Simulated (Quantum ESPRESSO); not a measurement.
System: Ta (space group Fm-3m).

Calculation (Quantum ESPRESSO 7.5): plane-wave DFT, no spin polarisation; energies at scaled volumes of the given cell, shape and fractions fixed, counted from the fit's minimum, third-order Birch-Murnaghan fit. All runs: no spin polarisation.

- k mesh: 11×11×11
- occupations: Fermi–Dirac
- smearing width: 0.05 eV
- wave cutoff: 761.9 eV
- density cutoff: 6095 eV

Settings that differ: PBEsol: potentials GBRV-1.5-PBEsol; LDA: potentials GBRV-1.5-LDA.

Describe the result: the energy against volume, with one curve for each functional. The cases: PBEsol; LDA.

The fitted equilibrium volumes, smallest first, are LDA 17.772, PBEsol 18.227 Å³/atom. The fitted bulk moduli, smallest first, are PBEsol 199.6, LDA 207.1 GPa.

PBEsol:
```tsv
volume (Å³/atom)	energy (meV/atom)
17.66	11.48
18.04	1.27
18.41	1.15
18.79	10.27
19.16	27.82
19.54	53.06
19.92	85.29
```

LDA:
```tsv
volume (Å³/atom)	energy (meV/atom)
17.66	0
18.04	2
18.41	14
18.79	34
19.16	63
19.54	98
19.92	140
```

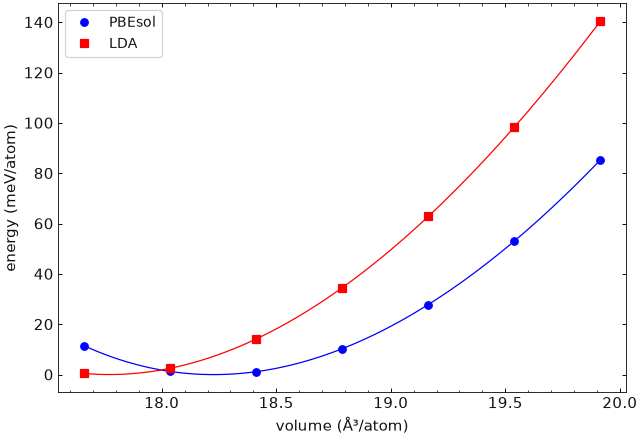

Wall times: LDA single point (6 runs), 6 to 6.9 s each; PBEsol single point (7 runs), 6.2 to 7.1 s each; LDA equation of state, 46 s; PBEsol equation of state, 47 s. They ran on 2 MPI ranks of Arm Neoverse V2. Each time covers all that its run computed. The hosts were shared, so the times are rough.
